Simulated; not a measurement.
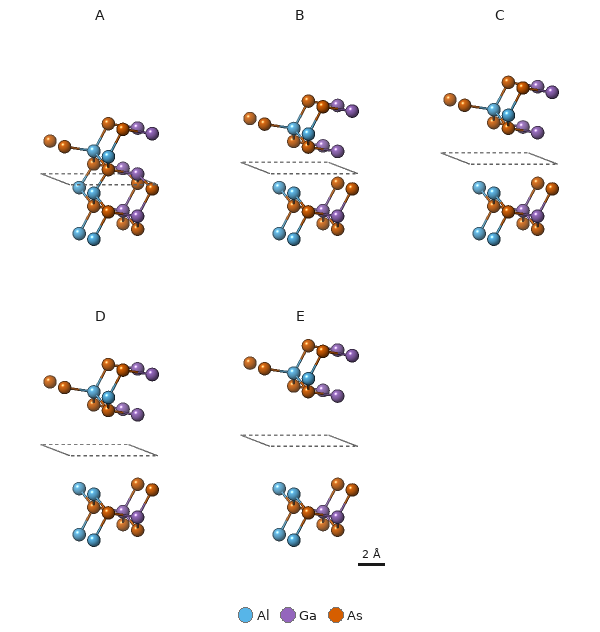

Frames of a one-coordinate scan of crystalline AlGaAs₂ (R3m). Style: ball-and-stick. Shown: the layers on both sides of the dashed plane, from the side, nearly along that plane.

All numbers below come from DFT r2SCAN, scalar-relativistic, plane waves, PAW. Settings: plane-wave cutoff 500 eV; k-point mesh 7 × 4 × 3; occupations gaussian; smearing width 0.05 eV; no spin polarisation. Energies (free energies at the smearing named) are counted from the cell as listed in its source, which wasn't relaxed.

Question: What is being scanned?

Answer: The crystal is pulled apart rigidly along the normal of the (0 1 −1) plane of the conventional cell, at a cut between a plane of As below and one of Ga above, 1.28 Å apart. In the frames the opening is −0.30 Å (A), 1.50 Å (B), 3.00 Å (C), 4.50 Å (D), 6.00 Å (E). One cut stands in each cell, which starts 10.3 Å high; nothing is relaxed, and the dashed outline marks the cut. Their energies are 0.375 J/m², 2.481 J/m², 3.258 J/m², 3.337 J/m², 3.348 J/m².

Cost: 12 of the runs behind this (r2SCAN single point; inputs of 12 atoms) needed 46 s to 2.3 min of wall time each (median 71 s), on 2 threads of Intel Xeon at 2.7 GHz or virtual AMD Turin (Zen 5). The hosts were shared, so the times are rough. The program was a development build.
